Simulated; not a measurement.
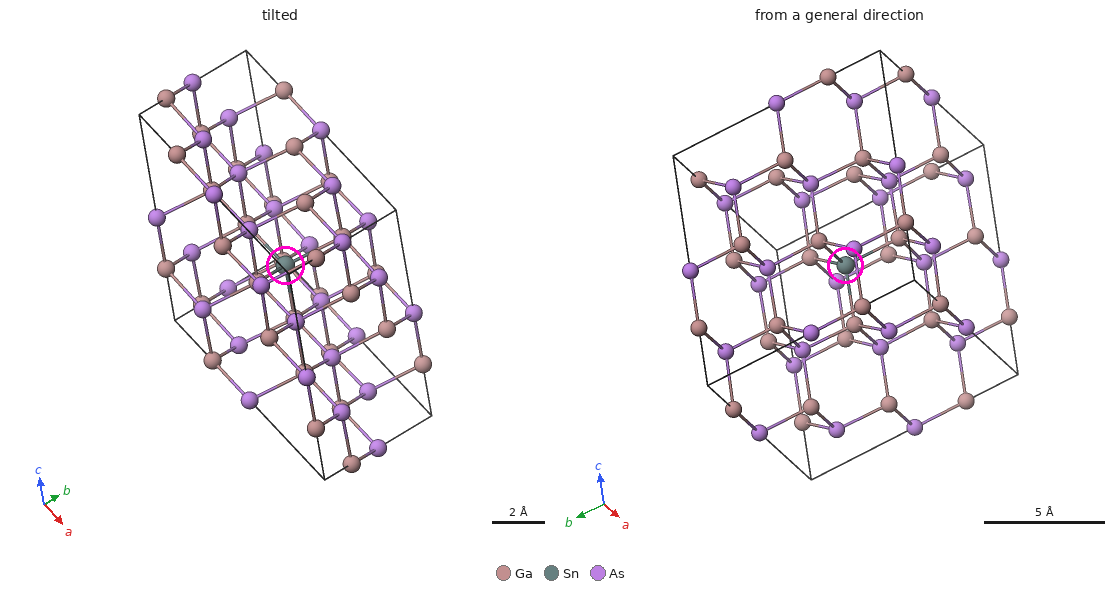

A ball-and-stick picture of a crystal structure, seen slightly off an axis and from a general direction. The supercell is outlined; an atom on or near a face, edge or corner is repeated at each equivalent position. The host is GaAs, in a cell of 32 sites, and the cell carries a charge of -1. A ring marks the defect's site.

Where does the cell differ from the host, and how?

Tin on an arsenic site (a substitutional impurity). It is bonded to four Ga in a tetrahedral arrangement at about 2.5 Å.

The atoms were relaxed in the host's cell with DFT PBEsol, scalar-relativistic, plane waves, PAW.

The PBEsol relaxation behind this needed 9.1 min of wall time on 4 threads of Intel Xeon at 2.1 GHz (Emerald Rapids). Shared machine; development build.
